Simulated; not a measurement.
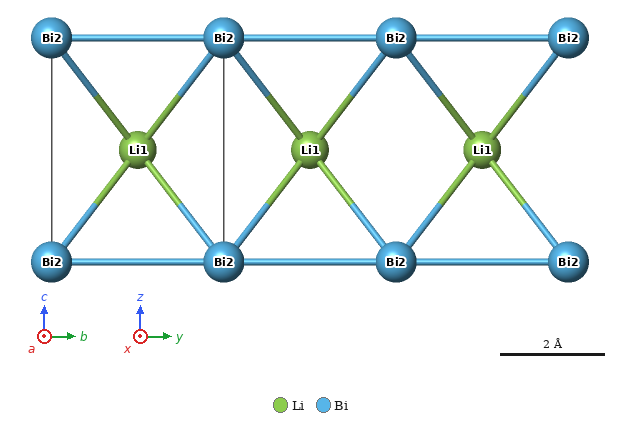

Energy scan for crystalline LiBi (P4/mmm), in which the cell is strained along z alone, with the atoms kept at their fractional coordinates. x, y and z are the Cartesian axes of the input. The picture shows the reference cell. Style: ball-and-stick. Shown: the cell of the calculation, repeated 3 × 3 × 1 with one cell outlined, along the a axis.

Theory: DFT r2SCAN, scalar-relativistic, plane waves, PAW. Set-up: plane-wave cutoff 500 eV; k-point mesh 14 × 14 × 12; occupations gaussian; smearing width 0.15 eV; no spin polarisation. Energies (free energies at the smearing named) are counted from the cell as listed in its source, which wasn't relaxed.

The input:
```yaml
crystal:
  lattice:
    - [3.32059003, 0.0, 0.0]
    - [0.0, 3.32059003, 0.0]
    - [0.0, 0.0, 4.31978816]
  atoms:
    - { symbol: Li, position: [0.5, 0.5, 0.5] }
    - { symbol: Bi, position: [0.0, 0.0, 0.0] }
basis:
  ecutwfc: 500
kpoints:
  mp_grid: { grid: [14, 14, 12] }
hamiltonian:
  xc: r2scan
scf:
  occupations: { method: gaussian, width: 0.15 }
output:
  forces: true
  stress: true
  eigenvalues: true
```

### Give the energy at each point (the strain: −0.060, −0.030, 0.000, 0.015, 0.045, 0.060).

| strain | ΔE (meV/atom) |
| --- | --- |
| −0.060 | 13.6 |
| −0.030 | 3.0 |
| 0.000 | 0.0 |
| 0.015 | 1.0 |
| 0.045 | 8.0 |
| 0.060 | 13.8 |

The lowest computed point lies at the strain 0.00 (0.0 meV/atom). The end points stand at 13.6 meV/atom (−0.06) and 13.8 meV/atom (0.06). The distortion keeps the space group P4/mmm. At the strain −0.06 the cell of the drawing goes c 4.320 → 4.061 Å.

As a plot:

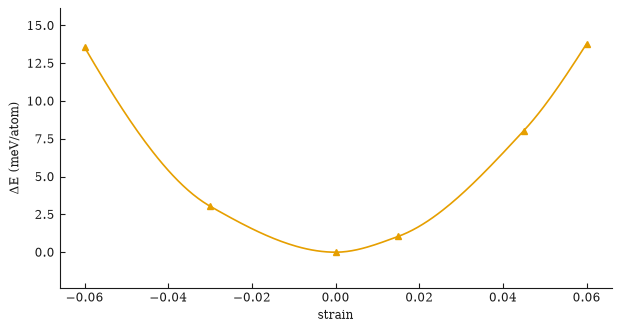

Run times: 6 of the runs behind this (r2SCAN single point; inputs of 2 atoms) took 20 to 23 s of wall time each (median 21 s), on one thread (processor not recorded). The program was a development build.
